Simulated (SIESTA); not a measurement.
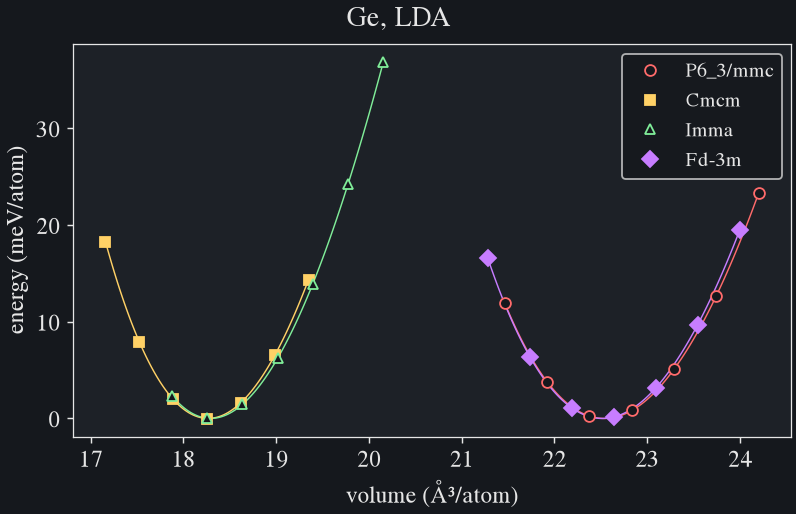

The picture above shows the energy against volume, with one curve for each structure, for Ge. Each energy curve has its own zero, so the curves don't rank the structures.

Computed with SIESTA 5.4.2: DFT in numerical atomic orbitals with pseudopotentials, no spin polarisation; energies at scaled volumes of the given cell, shape and fractions fixed, counted from the fit's minimum, third-order Birch-Murnaghan fit. Level: LDA.

occupations Fermi–Dirac; smearing width 0.05 eV; potentials PseudoDojo 0.4 standard, converted to PSML, two zetas on semicore shells.

Settings that differ: P6_3/mmc: k mesh 8×8×4; Cmcm: k mesh 10×10×6; Imma: k mesh 11×11×11; Fd-3m: k mesh 8×8×8.

The numbers behind the figure:

P6_3/mmc:
```json
{"volume (Å³/atom)": "21.46", "energy (meV/atom)": "11.97"}
{"volume (Å³/atom)": "21.92", "energy (meV/atom)": "3.78"}
{"volume (Å³/atom)": "22.38", "energy (meV/atom)": "0.26"}
{"volume (Å³/atom)": "22.83", "energy (meV/atom)": "0.83"}
{"volume (Å³/atom)": "23.29", "energy (meV/atom)": "5.09"}
{"volume (Å³/atom)": "23.75", "energy (meV/atom)": "12.71"}
{"volume (Å³/atom)": "24.20", "energy (meV/atom)": "23.36"}
```

Cmcm:
```json
{"volume (Å³/atom)": "17.16", "energy (meV/atom)": "18.30"}
{"volume (Å³/atom)": "17.52", "energy (meV/atom)": "7.96"}
{"volume (Å³/atom)": "17.89", "energy (meV/atom)": "1.98"}
{"volume (Å³/atom)": "18.25", "energy (meV/atom)": "-0.02"}
{"volume (Å³/atom)": "18.62", "energy (meV/atom)": "1.63"}
{"volume (Å³/atom)": "18.98", "energy (meV/atom)": "6.54"}
{"volume (Å³/atom)": "19.35", "energy (meV/atom)": "14.36"}
```

Imma:
```json
{"volume (Å³/atom)": "17.87", "energy (meV/atom)": "2.37"}
{"volume (Å³/atom)": "18.25", "energy (meV/atom)": "0.03"}
{"volume (Å³/atom)": "18.63", "energy (meV/atom)": "1.45"}
{"volume (Å³/atom)": "19.01", "energy (meV/atom)": "6.21"}
{"volume (Å³/atom)": "19.39", "energy (meV/atom)": "13.94"}
{"volume (Å³/atom)": "19.78", "energy (meV/atom)": "24.27"}
{"volume (Å³/atom)": "20.16", "energy (meV/atom)": "36.90"}
```

Fd-3m:
```json
{"volume (Å³/atom)": "21.28", "energy (meV/atom)": "16.59"}
{"volume (Å³/atom)": "21.73", "energy (meV/atom)": "6.38"}
{"volume (Å³/atom)": "22.19", "energy (meV/atom)": "1.11"}
{"volume (Å³/atom)": "22.64", "energy (meV/atom)": "0.17"}
{"volume (Å³/atom)": "23.09", "energy (meV/atom)": "3.14"}
{"volume (Å³/atom)": "23.54", "energy (meV/atom)": "9.70"}
{"volume (Å³/atom)": "24.00", "energy (meV/atom)": "19.48"}
```

Keep in mind: mulliken charges mean little with such far-reaching orbitals; the atomic fractions, and in a volume scan the shape, are frozen while scaling, which makes layered, chain and framework solids too stiff.

Time and hardware: 4 timed runs behind this (LDA equation of state; inputs of 2 to 4 atoms) needed 7.4 to 26 min of wall time each, on one thread of various AMD EPYC, Arm Neoverse and Intel Xeon processors. The hosts were shared with other jobs, which can slow a run.
